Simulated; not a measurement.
Ge

Input file:

```
crystal:
  lattice:
    - [0.0, -2.8807913957, -2.8807913957]
    - [0.0, 2.8807913957, -2.8807913957]
    - [5.7615827914, 0.0, 0.0]
  atoms:
    - { symbol: Ge, position: [0.5326867889, 0.4801764403, 0.0] }
    - { symbol: Ge, position: [-0.0188017155, 0.0337086331, 0.5] }
    - { symbol: Ge, position: [0.0188017155, 0.5198235597, 0.25] }
    - { symbol: Ge, position: [0.4673132111, -0.0337086331, 0.75] }
basis:
  ecutwfc: 420
kpoints:
  mp_grid: { grid: [12, 12, 8] }
hamiltonian:
  xc: pbe
  pseudopotentials: { kind: paw, paw: { folder: soft_1 } }
scf:
  occupations: { method: gaussian, width: 0.15 }
output:
  forces: true
  stress: true
  eigenvalues: true
  write_density: true
  write_potential: true
  elf: true
  volumetric_format: npy
```

Run with:

```sh
dft run input.yaml --threads 2 --pin off --max-ram 4096MiB --backend cpu --events-out ev --progress --plain --runs-dir out
```

Below, planes, directions and counts refer to the standardised cell (a = 5.76 Å, b = 5.76 Å, c = 5.76 Å, α = 90.00°, β = 90.00°, γ = 90.00°).

Space group P1; not relaxed (largest force 1.0 eV/Å); PAW files of the earlier set (soft_1).

All numbers below come from an electronic-structure code, DFT PBE, scalar-relativistic, plane waves, PAW.

**Predict the valence pseudo-density and electron localisation function between the atoms.**

Ge–Ge (2.45 Å): the density is about 0.5 e/Å³ at the midpoint; the ELF peaks at about 0.75 between the atoms.

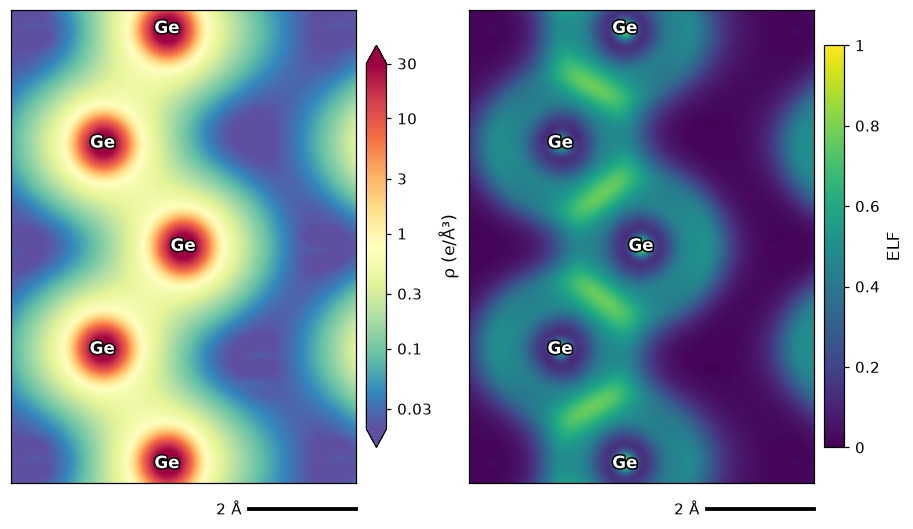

Computed valence pseudo-density and electron localisation function on the (101̄) plane of the standardised cell, in this order. 

The PBE single point behind this (4 atoms in its input) took 3.8 min on 2 threads of Arm Neoverse N1, with a peak memory of 1.4 GiB. The host was shared with other jobs. The program was a development build.
